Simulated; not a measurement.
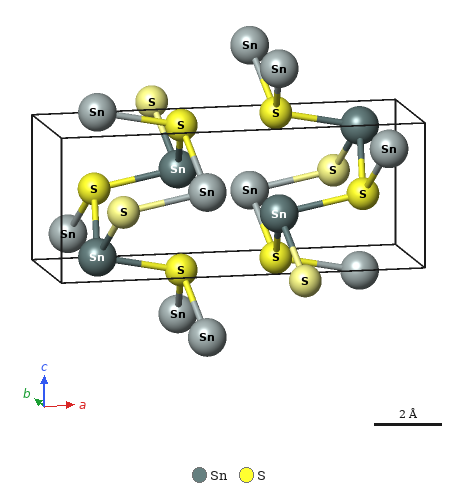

Fig. 1: The structure (ball-and-stick view of the cell of the calculation, seen slightly off an axis; neighbours outside the cell are drawn fainter).

Dielectric-response calculation, with input and output: SnS

System: SnS (8 atoms in the cell).
Method: DFT, PBE, plane waves, PAW, no spin polarisation.

The structure derives from an entry of the Crystallography Open Database. The geometry comes from this level: r2scan-rvv10.

Output:
```
Engine: dft, x86_64-unknown-linux-gnu
Pseudopotentials: kind: paw
Pseudopotential: Sn, paw, valence charge 14, recommended cutoff 420 eV (normal), Sn.paw
Pseudopotential: S, paw, valence charge 6, recommended cutoff 420 eV (normal), S.paw
Functional definition: PBE
  parameter kappa = 0.804
  parameter beta = 0.06672455060314922
  exchange = pbe_x(kappa = kappa, mu = beta*pi^2/3)
  correlation = pbe_c(beta = beta)
Crystal: 8 atoms, lattice volume = 197.045 Å³
Basis set: ecut = 420 eV, 3835 PW (Γ), exchange–correlation on 160×60×60 points (8 copies of the dense FFT grid, shifted against one another)
Bands: 48, of which v1, the nominal top of the filled ones, is band 40 counted from 1 (39 counted from 0)
Symmetry: 8 space group operations
k-points: 40 of 72 (irreducible under 1 space group operation, time reversal used)
Non-local potential: Sn, projectors of the file, l = 0: 2, l = 1: 2, l = 2: 2, l = 3: 2
Non-local potential: S, projectors of the file, l = 0: 2, l = 1: 2, l = 2: 2
PAW form: soft (Blöchl's): semilocal exchange-correlation on the pseudo side does not see the compensation charge
PAW one-centre angular grid: Sn, 590 points (default); XC on 64 Gauss nodes
PAW one-centre angular grid: S, 110 points (default); XC on 64 Gauss nodes
Initial density: superposition of atomic densities (neutral atoms: chi_scale 0, normalization atom), corrected by the library's trained network
Initial wavefunctions: pseudopotential atomic-orbital guess
Functional: x = pbe(κ = 0.804, μ = 0.2195149727645171), c = pbe(β = 0.06672455060314922)
SCF iter   1: F=—  HF=-27708.677416 eV  |F-HF|=—  |Δ(HF+E_count)|=         —  Δρ=1.68e-3  dr2=9.80e-3  ethr=1.77e-3  ⟨swp⟩=4.9  Hψ=6538  notcnv=0  defer=224
preconditioner: auto → Resta (q_TF=auto, 2.348 Å⁻¹)  ε∞=3.1  [insulator: Δε(μ)=0.871 eV  Ē_g=16.243 eV  n_scr=48 (ndim 8)  ℏωp=23.7 eV  f_vac=0.000  ε∞_Penn≈3.1]
SCF iter   2: F=—  HF=-27708.673275 eV  |F-HF|=—  |Δ(HF+E_count)|=   4.14e-3  Δρ=7.11e-4  dr2=7.74e-4  ethr=1.23e-5  ⟨swp⟩=2.9  Hψ=4002  notcnv=0  defer=232
SCF iter   3: F=—  HF=-27708.673585 eV  |F-HF|=—  |Δ(HF+E_count)|=   3.10e-4  Δρ=3.50e-4  dr2=1.77e-4  ethr=9.68e-7  ⟨swp⟩=2.8  Hψ=3336  notcnv=0  defer=232
SCF iter   4: F=—  HF=-27708.673779 eV  |F-HF|=—  |Δ(HF+E_count)|=   1.94e-4  Δρ=7.85e-5  dr2=1.08e-5  ethr=2.22e-7  ⟨swp⟩=2.0  Hψ=2446  notcnv=0  defer=176
SCF iter   5: F=—  HF=-27708.673788 eV  |F-HF|=—  |Δ(HF+E_count)|=   8.80e-6  Δρ=1.33e-5  dr2=3.30e-7  ethr=1.35e-8  ⟨swp⟩=2.8  Hψ=3182  notcnv=0  defer=131
SCF iter   6: F=—  HF=-27708.673788 eV  |F-HF|=—  |Δ(HF+E_count)|=   4.54e-7  Δρ=4.38e-6  dr2=3.38e-8  ethr=4.13e-10  ⟨swp⟩=2.0  Hψ=3406  notcnv=0  defer=117
SCF iter   7: F=—  HF=-27708.673788 eV  |F-HF|=—  |Δ(HF+E_count)|=   2.60e-8  Δρ=8.00e-7  dr2=1.23e-9  ethr=4.23e-11  ⟨swp⟩=2.0  Hψ=3312  notcnv=0  defer=117
SCF iter   8: F=-27708.673788 eV  HF=-27708.673788 eV  |F-HF|=3.64e-11  |Δ(HF+E_count)|=   1.08e-9  Δρ=2.16e-7  dr2=9.12e-11  ethr=1.00e-12  ⟨swp⟩=11.8  Hψ=8545  notcnv=0
SCF 1 converged in 8 iterations: F = -27708.673788 eV  dr2 = 9.12e-11
  greatest PAW one-centre occupation: 0.992 electrons in one spin orbital (limit 2), on the Sn atom at site 3 (counted from 0), in its partial waves of l = 2
DFPT response loops at Γ: preconditioner auto → Resta (q_TF=auto, 2.348 Å⁻¹)  ε∞=8.3 (no band partly filled); β = 1.00, the filter's whole step (`scf.mixing.beta` (0.50) is not read by the response loops at its default; to damp them type it under 1.00, their step now; it binds the ground state too); Broyden in place of MSR1
── the response to a field inside a basis, on 6×14×12 k-points: an SCF that follows is theirs, and a resumed run solves both again ──
Bands: 41, of which v1, the nominal top of the filled ones, is band 40 counted from 1 (39 counted from 0)
k-points: 126 of 1008
Initial density: handed on by an earlier stage of this run
Initial wavefunctions: pseudopotential atomic-orbital guess (no wavefunctions were taken with the density)
Eigensolver: Dense (126 Hₖ)
SCF iter   1: F=—  HF=-27708.561471 eV  |F-HF|=—  |Δ(HF+E_count)|=         —  Δρ=4.43e-4  dr2=1.96e-4  ethr=1.00e-1
preconditioner: auto → Resta (q_TF=auto, 2.348 Å⁻¹)  ε∞=3.5  [insulator: Δε(μ)=0.936 eV  Ē_g=15.018 eV  n_scr=48 (ndim 8)  ℏωp=23.7 eV  f_vac=0.000  ε∞_Penn≈3.5]
SCF iter   2: F=—  HF=-27708.561515 eV  |F-HF|=—  |Δ(HF+E_count)|=   4.34e-5  Δρ=2.41e-4  dr2=5.36e-5  ethr=2.45e-7
SCF iter   3: F=—  HF=-27708.561543 eV  |F-HF|=—  |Δ(HF+E_count)|=   2.84e-5  Δρ=3.37e-5  dr2=2.36e-6  ethr=6.70e-8
SCF iter   4: F=—  HF=-27708.561544 eV  |F-HF|=—  |Δ(HF+E_count)|=   6.18e-7  Δρ=8.11e-6  dr2=1.78e-7  ethr=2.95e-9
SCF iter   5: F=-27708.561544 eV  HF=-27708.561544 eV  |F-HF|=9.42e-10  |Δ(HF+E_count)|=   1.06e-7  Δρ=2.01e-6  dr2=1.10e-8  ethr=2.23e-10
SCF 1 converged in 5 iterations: F = -27708.561544 eV  dr2 = 1.10e-8
  greatest PAW one-centre occupation: 0.992 electrons in one spin orbital (limit 2), on the Sn atom at site 0 (counted from 0), in its partial waves of l = 2
DFPT response loops at Γ: preconditioner auto → Resta (q_TF=auto, 2.348 Å⁻¹)  ε∞=8.0 (no band partly filled); β = 1.00, the filter's whole step (`scf.mixing.beta` (0.50) is not read by the response loops at its default; to damp them type it under 1.00, their step now; it binds the ground state too); Broyden in place of MSR1
SCF converged after 8 iterations
Free energy (F): -27708.673788 eV
Harris-Foulkes:  -27708.673788 eV  (|F-HF|=3.64e-11)
Internal energy: -27708.673788 eV  (E = F + TS)
E sigma→0 (E₀):  -27708.673788 eV
Fermi energy:    7.969712 eV
--- Per-component energies (eV) ---
  E_band       = -422.527282
  E_kinetic    = 1169.041930
  E_local      = -4385.580923  (includes V_loc(G=0)·N_el)
  E_nonlocal   = -16.112020
  E_hartree    = 2485.362877
  E_xc         = -1921.023585
  E_vxc        = -735.639103  (∫ρ·V_xc dr)
  E_paw        = -18936.840767  (= ΣΔE_a)
  E_vpaw       = -1424.962531  (= ΣTr[D̂ρ^β])
  E_aug_tail   = 0.000005  (compensation charges beyond the density's cutoff)
  E_ewald      = -6103.521305
  E_smearing   = -0.000000  (= −TS)
  E_closure    = 0.000000  (closes the sum)
  Σ components = -27708.673788   (vs F -27708.673788, Δ=0.00e0)
--- Band table (eV; the first three rows and the last of 40) ---
  k-point 0: bands = ["-13.2495", "-13.2329", "-13.2273", "-13.2184", "-13.2140", "-13.2089", "-13.2087", "-13.2034", "-13.1960", "-13.1945", "-13.1933", "-13.1825", "-13.1788", "-13.1755", "-13.1522", "-13.1506", "-13.1407", "-13.1382", "-13.1367", "-13.1257", "-5.7727", "-5.4686", "-4.5307", "-4.0718", "0.7614", "1.7666", "2.5130", "3.3501", "3.4133", "4.3742", "4.6120", "4.6838", "4.7506", "4.9788", "5.6969", "5.9165", "6.1648", "6.9696", "7.1718", "7.6229", "9.0987", "10.7907", "10.9017", "10.9546", "11.2410", "11.7506", "11.9230", "12.9746"]
  k-point 1: bands = ["-13.2475", "-13.2319", "-13.2281", "-13.2189", "-13.2153", "-13.2110", "-13.2089", "-13.2041", "-13.1931", "-13.1924", "-13.1910", "-13.1830", "-13.1781", "-13.1751", "-13.1526", "-13.1493", "-13.1415", "-13.1398", "-13.1359", "-13.1264", "-5.6532", "-5.3575", "-4.5346", "-4.1231", "0.4100", "1.5679", "2.0548", "2.7418", "3.2605", "4.6192", "4.7594", "5.1079", "5.1664", "5.4749", "5.7555", "6.1753", "6.2986", "6.8414", "7.4267", "7.5993", "9.2777", "10.0784", "10.9266", "11.0137", "11.0683", "11.2002", "12.2320", "12.3816"]
  k-point 2: bands = ["-13.2421", "-13.2307", "-13.2290", "-13.2211", "-13.2174", "-13.2151", "-13.2091", "-13.2061", "-13.1901", "-13.1863", "-13.1846", "-13.1837", "-13.1781", "-13.1746", "-13.1517", "-13.1470", "-13.1443", "-13.1426", "-13.1338", "-13.1283", "-5.3293", "-5.0551", "-4.6266", "-4.3129", "-0.0001", "0.9254", "1.2980", "2.0435", "3.5433", "4.9042", "5.1518", "5.4469", "5.8131", "5.8559", "5.9778", "6.1134", "6.5357", "7.4275", "7.5661", "7.8889", "9.3047", "9.9458", "9.9474", "10.4815", "10.5063", "11.0220", "11.2469", "11.8914"]
  k-point 39: bands = ["-13.2423", "-13.2423", "-13.2423", "-13.2423", "-13.2040", "-13.2040", "-13.2040", "-13.2040", "-13.1869", "-13.1869", "-13.1869", "-13.1869", "-13.1619", "-13.1619", "-13.1619", "-13.1619", "-13.1301", "-13.1301", "-13.1301", "-13.1301", "-4.2766", "-4.2766", "-4.2766", "-4.2766", "1.1739", "1.1739", "1.1739", "1.1739", "3.5327", "3.5327", "3.5327", "3.5327", "4.2103", "4.2103", "4.2103", "4.2103", "6.4668", "6.4668", "6.4668", "6.4668", "10.6641", "10.6641", "10.6641", "10.6641", "12.4207", "12.4207", "12.4207", "12.4207"]
--- Dielectric response (ions clamped): 3 representative field directions + reference, inside a basis on a mesh of 1008 k-points (Σ response iterations 15) ---
  ε∞ (high-frequency dielectric tensor):
       13.926499     0.000000     0.000000
        0.000000    14.830382    -0.000000
        0.000000    -0.000000    12.871054
  Born effective charges Z* (e; rows j = field, columns β = displacement):
    site 0:
         3.56569   -0.00000    0.22501
        -0.00000    3.69772   -0.00000
        -0.68833   -0.00000    3.05139
    site 1:
         3.56569   -0.00000   -0.22501
         0.00000    3.69772   -0.00000
         0.68833   -0.00000    3.05139
    site 2:
         3.56569   -0.00000   -0.22501
         0.00000    3.69772   -0.00000
         0.68833   -0.00000    3.05139
    site 3:
         3.56569   -0.00000    0.22501
        -0.00000    3.69772   -0.00000
        -0.68833   -0.00000    3.05139
    site 4:
        -3.56569    0.00000   -0.83185
        -0.00000   -3.69772    0.00000
        -0.64278    0.00000   -3.05139
    site 5:
        -3.56569   -0.00000    0.83185
        -0.00000   -3.69772    0.00000
         0.64278    0.00000   -3.05139
    site 6:
        -3.56569   -0.00000    0.83185
        -0.00000   -3.69772    0.00000
         0.64278    0.00000   -3.05139
    site 7:
        -3.56569    0.00000   -0.83185
        -0.00000   -3.69772    0.00000
        -0.64278    0.00000   -3.05139
  Z* charge neutrality: 2.582e-2 e pre-enforcement
  solved inside a basis spanned on kpoints, on 6×14×12 k-points: ε∞ is read to err by 8.2e-2, Z* by 2.6e-2 e (field_mesh: kpoints solves on kpoints); Z* is corrected for what the basis lacks
```

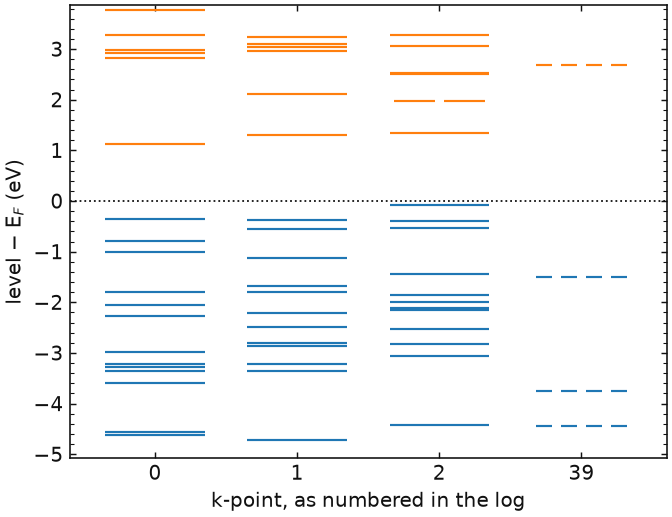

Fig. 2: Kohn–Sham levels near the Fermi level (dotted) at the few k-points that the log prints; levels within 0.02 eV of each other stand side by side. Among these points the highest filled and lowest empty levels are 1.21 eV apart; the gap on the full mesh, 0.88 eV, has an edge at a point that isn't printed.

This output came from the following input.

Input file:
```yaml
crystal:
  lattice:
    - [11.2184912335, 0.0, 0.0]
    - [0.0, 3.961751057, 0.0]
    - [0.0, 0.0, 4.4334756478]
  atoms:
    - { symbol: Sn, position: [0.1191823488, 0.25, 0.1258109443] }
    - { symbol: Sn, position: [0.3808176512, 0.75, 0.6258109443] }
    - { symbol: Sn, position: [0.6191823488, 0.25, 0.3741890557] }
    - { symbol: Sn, position: [0.8808176512, 0.75, 0.8741890557] }
    - { symbol: S, position: [0.8494992837, 0.25, 0.4871020382] }
    - { symbol: S, position: [0.6505007163, 0.75, 0.9871020382] }
    - { symbol: S, position: [0.3494992837, 0.25, 0.0128979618] }
    - { symbol: S, position: [0.1505007163, 0.75, 0.5128979618] }
kpoints:
  mp_grid: { grid: [2, 6, 6] }
hamiltonian:
  xc: pbe
scf:
  occupations: { method: fixed }
dielectric: {}
```

Launch command:
```bash
dft run input.yaml --threads 4 --pin off --max-ram 7372MiB --backend cpu --events-out ev --progress --plain --runs-dir out
```

Key numbers:

- outcome: converged
- space group (tolerance 0.01 Å): Pnma (62)
- electrons treated: 80
- free energy: −27708.6738 eV
- Fermi energy: 7.970 eV
- gap on the k-point mesh: 0.88 eV
- ε∞ (xx, yy, zz): 13.93, 14.83, 12.87
- Born charges (mean of the diagonal): all 4 Sn atoms (3.44 e); all 4 S atoms (−3.44 e)
- hardware: 4 threads of Intel Xeon (Sapphire Rapids), 64 GiB of memory available, shared host
- wall time: 97 s (CPU time 6.1 min)
- peak memory: 2.5 GiB
